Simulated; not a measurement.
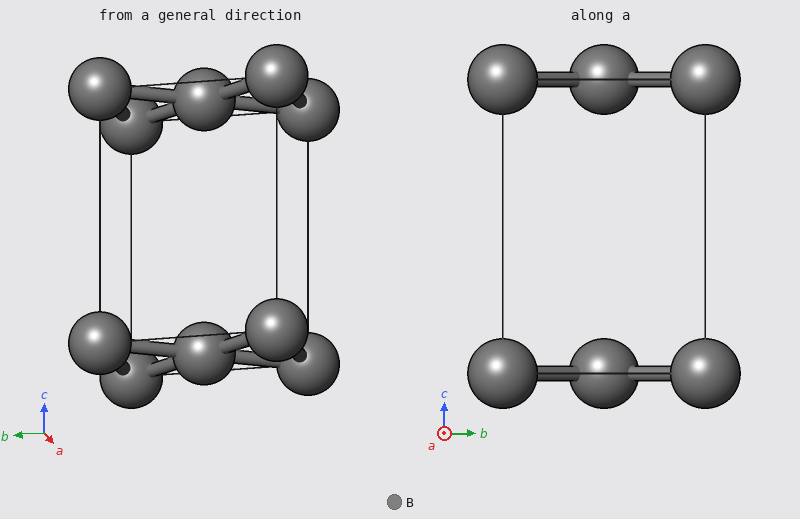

Shown here is a ball-and-stick view of the crystal, taken from a general direction and along the a axis. Atoms at the boundary of the conventional unit cell (the box) are drawn once for each face, edge or corner they touch.

Unit-cell dimensions: a = 1.702 Å, b = 2.506 Å, c = 3.635 Å, α = 90.00°, β = 90.00°, γ = 90.00°.

Bonding distances used: B–B up to 1.95 Å (cut-off distances).

Question: How many atoms make up the cell?

Answer: 2 (boron), counting shared atoms by their share.

Question: Lattice type?

Answer: Base-centred orthorhombic.

Question: What space-group symmetry does the structure have?

Answer: Cmmm (No. 65), with B on 2a.

Question: Describe the connectivity.

Answer: The contacts within bonding distance build B layers parallel to (001).

The model was built from a structure listed in the Materials Project. The cell was then strained or its atoms displaced on purpose. A calculation with the program used it as input.

At this level of theory the cell isn't at rest (compressed, at 71 GPa), so its distances can differ from those at equilibrium, the more so the softer the solid.

Timing: the PBE+D3(BJ) single point behind this took 12 s (wall time) on one thread (processor not recorded). The program was a development build.
